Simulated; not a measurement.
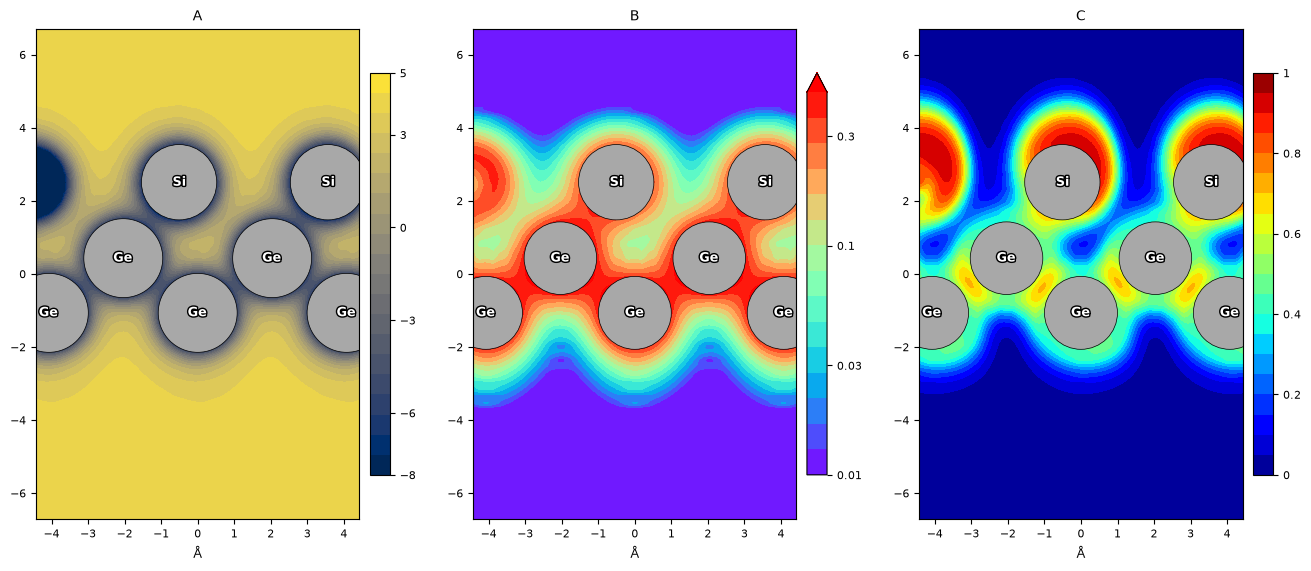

SiGe₄ (slab): 3 fields on the (010) plane of the calculation cell, a cut from vacuum to vacuum, with unlabelled colour scales. Grey discs cover the atomic cores.

Relaxed with some atoms or directions held in place (force components of up to 1.4 eV/Å remain); PAW files of the earlier set (soft_1).

The calculation used an electronic-structure code, DFT PBE, scalar-relativistic, plane waves, PAW.

```
CELL_PARAMETERS angstrom
4.07405 0.00000 0.00000
0.00000 4.07405 0.00000
0.00000 0.00000 19.85576
ATOMIC_POSITIONS crystal
Ge 0.00000 0.50000 0.20145
Ge 0.00000 0.00000 0.27400
Ge 0.50000 0.00000 0.34937
Ge 0.50000 0.50000 0.42082
Si 0.87500 0.00000 0.45402
```

**Which field does each panel show? The fields are: electron localisation function, electrostatic potential energy of an electron and valence pseudo-density.**

Panel A: electrostatic potential energy of an electron (low next to the atoms, rising into the space between them). Panel B: valence pseudo-density. Panel C: electron localisation function. From the grid: Si–Ge (2.58 Å): the density is about 0.36 e/Å³ at the midpoint; the ELF peaks at about 0.70 in the valence shell of Si, 1.0 Å from its nucleus, and is about 0.60 at the midpoint. Ge–Ge (2.53 Å): ρ is about 0.42 e/Å³ halfway; the ELF peaks at about 0.70 between the atoms.

Time and hardware: a run of the PBE relaxation behind this (5 atoms in its input) needed 43 s on 2 threads of Intel Xeon Platinum 8259CL (Skylake/Cascade Lake), with a peak memory of 0.6 GiB. The command was `dft run input.yaml --threads 2 --pin off --max-ram 6144MiB --backend cpu --events-out ev --progress --plain --runs-dir out`. The host was shared, so the time is rough. The program was a development build.
